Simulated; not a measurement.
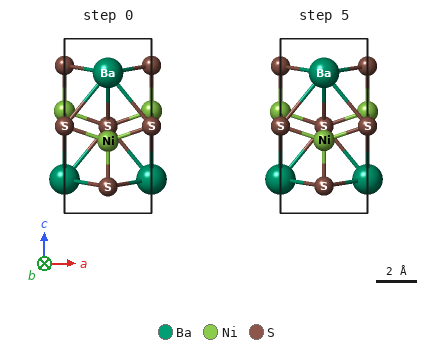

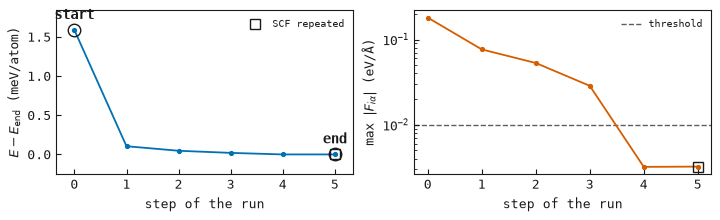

First and last geometry of a relaxation of crystalline BaNiS₂ (set up in P4/nmm), with the history of the run. Style: ball-and-stick. Shown: the cell of the calculation, along the b axis.

Case: the database's cell, atoms relaxed.

Theory: DFT r2SCAN, scalar-relativistic, plane waves, PAW. (plane-wave cutoff 500 eV; k-point mesh 8 × 8 × 4; occupations gaussian; smearing width 0.1 eV; collinear spin; atoms relaxed in a fixed cell; force threshold 0.01 eV/Å; at most 40 steps)

Read the history and describe the run.

It converged. The energy falls by 1.6 meV per atom in 4 accepted moves (5 points after the start). The largest force component goes from 0.18 to 0.0032 eV/Å. 1 step only repeated the SCF at the same geometry. The largest moves, 0.038 Å, are those of Ni atoms. By element the largest moves are Ni 0.038 Å, S 0.035 Å. Ba stays in place. The cell doesn't change. Among the contacts that change: Ba–S 3.095 → 3.130 Å, Ni–S 2.345 → 2.333 Å, Ba–S 3.155 → 3.151 Å. The space group stays P4/nmm (No. 129).

Cost: the r2SCAN relaxation behind this (8 atoms in its input) took 5.7 min of wall time on 2 threads of virtual AMD Turin (Zen 5), with a peak memory of 1.7 GiB. Command: `dft run input.yaml --threads 2 --pin off --max-ram 5120MiB --backend cpu --events-out ev --progress --plain --runs-dir out`. The host was shared with other jobs. The program was a development build.
